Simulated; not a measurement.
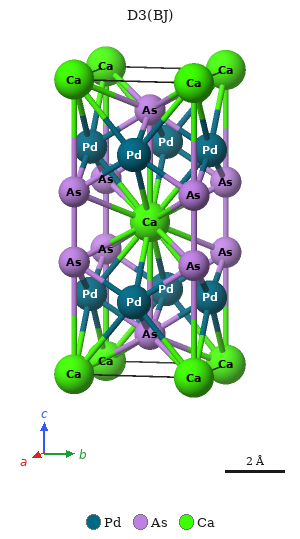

Crystalline CaAs2Pd2 (set up in I4/mmm), relaxed (cell and atoms) with several dispersion corrections. The picture shows the result with D3(BJ). Style: ball-and-stick. Shown: the conventional cell (2 times the calculation's cell), slightly off an axis. Lengths and directions refer to the drawn axes.

Computed with an electronic-structure code: PBEsol, built-in PAW. Settings: plane-wave cutoff 420 eV; k-point mesh 9 × 9 × 9; occupations fermi-dirac; smearing width 0.05 eV; no spin polarisation; cell and atoms relaxed; force threshold 0.01 eV/Å.

```tsv
dispersion correction	volume (Å³/atom)	a (Å)	c (Å)
D3(BJ)	17.761	4.203	10.054
none	18.525	4.276	10.130
D4	18.178	4.243	10.097
D3(BJ)-ATM	?	?	?
```

Estimate the missing row from the others, and compare with the calculation.

With D3(BJ)-ATM the volume falls between D3(BJ) (17.761) and D4 (18.178). The calculation gives 17.896 Å³/atom (a = 4.216 Å, c = 10.068 Å). In order of volume: D3(BJ) < D3(BJ)-ATM < D4 < none; the spread is 4.3 %.

Each member starts from this one structure; whether another phase lies lower wasn't checked.

Run times: 4 timed runs behind this (inputs of 5 atoms) took 89 s to 1.7 min of wall time each, on one thread of Intel Xeon at 2.3 GHz. For example: PBEsol+D4 cell relaxation, 89 s; PBEsol+D3(BJ) cell relaxation, 1.7 min. The times give a sense of scale, and aren't a controlled comparison. The hosts were shared, so the times are rough. The program was a development build.
